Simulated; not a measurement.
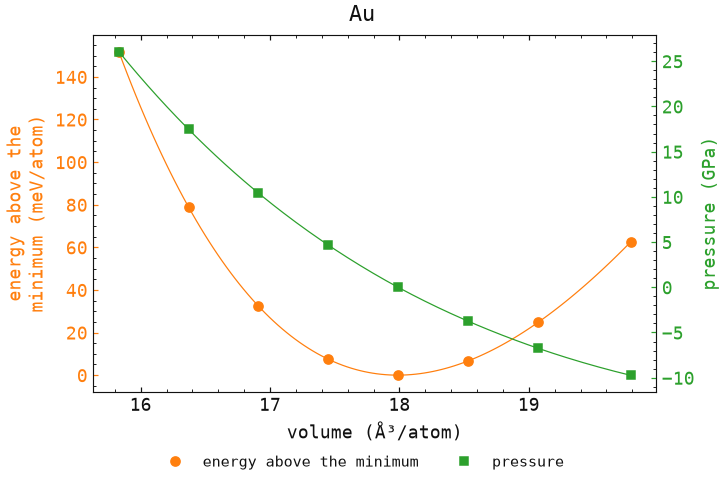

Caption: Energy above the minimum and pressure against volume for Au, space group Im-3m (No. 229).

A third-order Birch–Murnaghan fit gives V0 = 17.99 Å³/atom, B0 = 139 GPa and B′ = 6.1. The energy above the minimum is 151.8 meV/atom at volume 15.831 Å³/atom and 62.5 meV/atom at 19.789 Å³/atom; the lowest computed point is at volume 17.990 Å³/atom (−0.1 meV/atom), in a single well. The pressure falls from 26.06 GPa at volume 15.831 Å³/atom to −9.74 GPa at 19.789 Å³/atom, and changes sign near 17.99 Å³/atom. The solid is metallic at every point.

Method: third-order Birch-Murnaghan fit to density functional energies at scaled volumes of the given relaxed cell, shape and atoms relaxed at each volume (as far as symmetry leaves them free); energies count from the fitted minimum; plane waves with PAW datasets, Γ-centred k mesh. Level: PBE, no spin polarisation.

```json
{"setting": "wave cutoff", "value": "420 eV"}
{"setting": "k mesh", "value": "18×18×18"}
{"setting": "occupations", "value": "Gaussian"}
{"setting": "smearing width", "value": "0.1 eV"}
```

Cell as given: a = 2.859 Å, b = 2.859 Å, c = 2.859 Å, α = 109.47°, β = 109.47°, γ = 109.47°; 1 atom.

Wall times, where recorded: PBE single point (7 runs), 1.1 to 1.4 s each on one thread of Intel Xeon 6975P-C (Granite Rapids); PBE cell relaxation, 23 s on one thread of Arm Neoverse N1. The times give a sense of scale, and aren't a controlled comparison. The hosts were shared, so the times are rough. The program was a development build.
